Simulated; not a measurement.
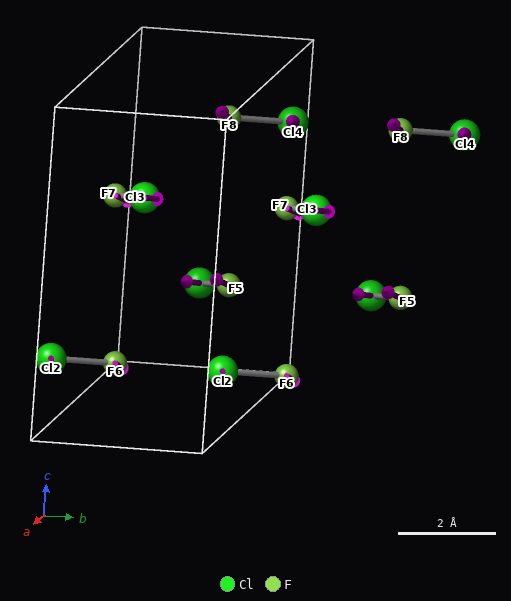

This is a relaxation of solid ClF (built on the database structure type). The starting structure is drawn; purple arrows show the displacements (the part carried along by the change of the cell is left out), magnified 10 times.

A ball-and-stick model of the cell of the calculation, repeated 1 × 2 × 1 with one cell outlined, seen slightly off an axis.

Level of theory: DFT, r2SCAN+rVV10, plane waves, PAW.

Input
```yaml
crystal:
  lattice:
    - [6.588574306, 0.0, -0.0478803792]
    - [0.0, 3.6812170615, 0.0]
    - [-1.7845200265, 0.0, 6.6733877303]
  atoms:
    - { symbol: Cl, position: [0.1512468886, 0.5122527961, 0.2889795791] }
    - { symbol: Cl, position: [0.8487531114, 0.0122527961, 0.2110204209] }
    - { symbol: Cl, position: [0.8487531114, 0.4877472039, 0.7110204209] }
    - { symbol: Cl, position: [0.1512468886, 0.9877472039, 0.7889795791] }
    - { symbol: F, position: [0.3653007329, 0.7848147068, 0.344164277] }
    - { symbol: F, position: [0.6346992671, 0.2848147068, 0.155835723] }
    - { symbol: F, position: [0.6346992671, 0.2151852932, 0.655835723] }
    - { symbol: F, position: [0.3653007329, 0.7151852932, 0.844164277] }
kpoints:
  mp_grid: { grid: [4, 6, 4] }
hamiltonian:
  xc: r2scan
  dispersion: rvv10
scf:
  occupations: { method: fermi_dirac, width: 0.02 }
relax:
  f_tol: 0.005
  cell: {}
output:
  write_density: true
  write_potential: true
  elf: true
  volumetric_format: npy
```

Command:
```bash
dft run input.yaml --threads 4 --pin off --max-ram 5529MiB --backend cpu --events-out ev --progress --plain --runs-dir out
```

### Describe the change and its energy.

After 6 accepted moves (8 points after the start) the energy has fallen by 16.2 meV per atom. The largest force component goes from 0.47 to 0.0015 eV/Å. Pressure: −1.67 GPa at the start and 0.02 GPa at the end. The line search rejected the trial step at point 2 of the run, counted from 0. The SCF was repeated once at an unchanged geometry on a basis and grid sized afresh for the cell, which shifted the energy by 1.3 meV per atom at most. The largest moves relative to the cell, 0.10 Å, are those of F5, F6, F7 and F8. F8 goes along [3 0 1]. By element the largest moves are F 0.10 Å, Cl 0.08 Å. The volume changes by −12.3 %, with a 6.589 → 6.145 Å (−6.7 %), b 3.681 → 3.767 Å (+2.3 %), c 6.908 → 6.324 Å (−8.5 %), β 105.4° → 104.6°. Near-neighbour distances that change, for instance: Cl1–F5 1.690 → 1.664 Å. The space group stays P2_1/c (No. 14).

Timing: the r2SCAN+rVV10 relaxation behind this (8 atoms in its input) took 3.5 min (wall time) on 4 threads of Intel Xeon at 2.5 GHz (Skylake/Cascade Lake), with a peak memory of 1.1 GiB. The host was shared with other jobs. The program was a development build.
